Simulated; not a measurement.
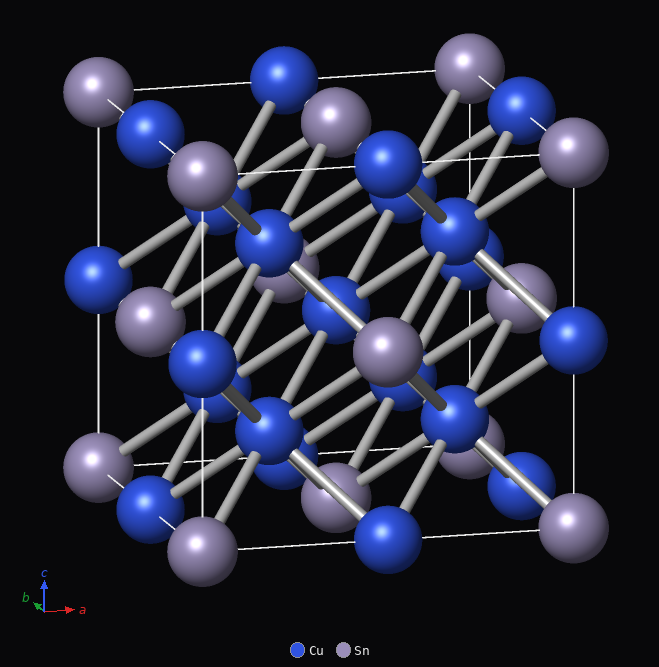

Ball-and-stick representation of a periodic structure, projected slightly off an axis. Atoms at the boundary of the conventional unit cell (the box) are drawn once for each face, edge or corner they touch.

The lattice constants are a = 6.344 Å, b = 6.344 Å, c = 6.344 Å, α = 90.00°, β = 90.00°, γ = 90.00°.

Connected in the drawing: Cu–Cu up to 3.08 Å, Cu–Sn up to 3.08 Å (cut-off distances).

The composition is Cu$_{3}$Sn.

Q: Give the crystal system and centring.

A: Face-centred cubic.

Q: Which of the 230 space groups is it?

A: Fm-3m (No. 225), with Cu on 4b, Cu on 8c and Sn on 4a.

Q: Give the prototype.

A: D0₃ (BiF₃ or Fe₃Al type).

Q: What extended units do the bonds make?

A: The bonds build a three-dimensional framework.

The structure was taken from a structure listed in the Materials Project. The cell was then strained or its atoms displaced on purpose. The program was used for an electronic-structure calculation on it.

At this level of theory the cell isn't at rest (stretched, at -7 GPa), so its distances can differ from those at equilibrium, the more so the softer the solid.

Run time: the PBE single point behind this (4 atoms in its input) needed 12 s of wall time on one thread (processor not recorded). The command was `dft run input.yaml --threads 1 --pin off --max-ram 1331MiB --backend cpu --events-out ev --progress --plain --runs-dir out`. The program was a development build.
